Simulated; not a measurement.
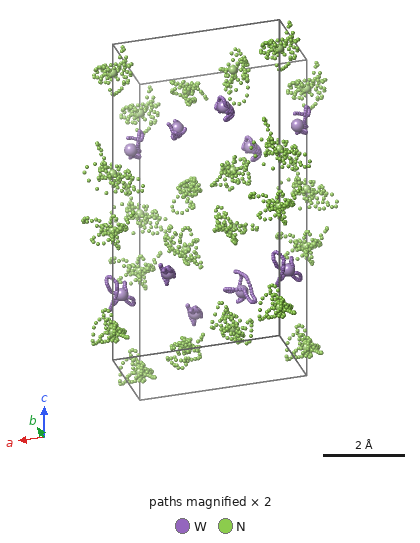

Molecular dynamics of an 18-atom cell of WN₂ (set up in P6_3/mmc), 352 fs long. Dots mark each atom's position at evenly spaced times, in the colour of its element; spheres stand at the starting positions. The excursions are magnified 2 times. Seen from a free direction in the simulation cell.

The calculation used an electronic-structure code, DFT PBE, scalar-relativistic, plane waves, PAW. Set-up: plane-wave cutoff 420 eV; k-point mesh 2 × 2 × 2; Fermi-Dirac smearing 0.224 eV; volume 1.1 times that of the reference cell; Langevin thermostat (NVT); set temperature 2600 K; time step 4 fs; friction 0.02 per fs.

Question: Describe the motion.

Answer: In the second half of the run the atoms are, in the root-mean-square, this far from where they began (common drift taken out): N 0.22 Å, W 0.17 Å. That is small against the typical shortest distance between atoms in the first frame, about 1.4 Å: the atoms vibrate about their sites and the arrangement holds. The mean temperature in the second half is 2233 K (standard deviation 492 K). The potential energy in the second half lies on average 288 meV per atom above the first frame. The mean pressure there is −11.4 GPa. The time step of 4 fs is long for the fastest vibrations here (lightest element nitrogen).

The PBE dynamics run behind this (18 atoms in its input) needed 2.5 min of wall time on 4 threads of Arm Neoverse V2. The command was `dft run input.yaml --threads 4 --pin off --max-ram 5120MiB --backend cpu --events-out ev --progress --plain --runs-dir out`. The host was shared, and the program was a development build.
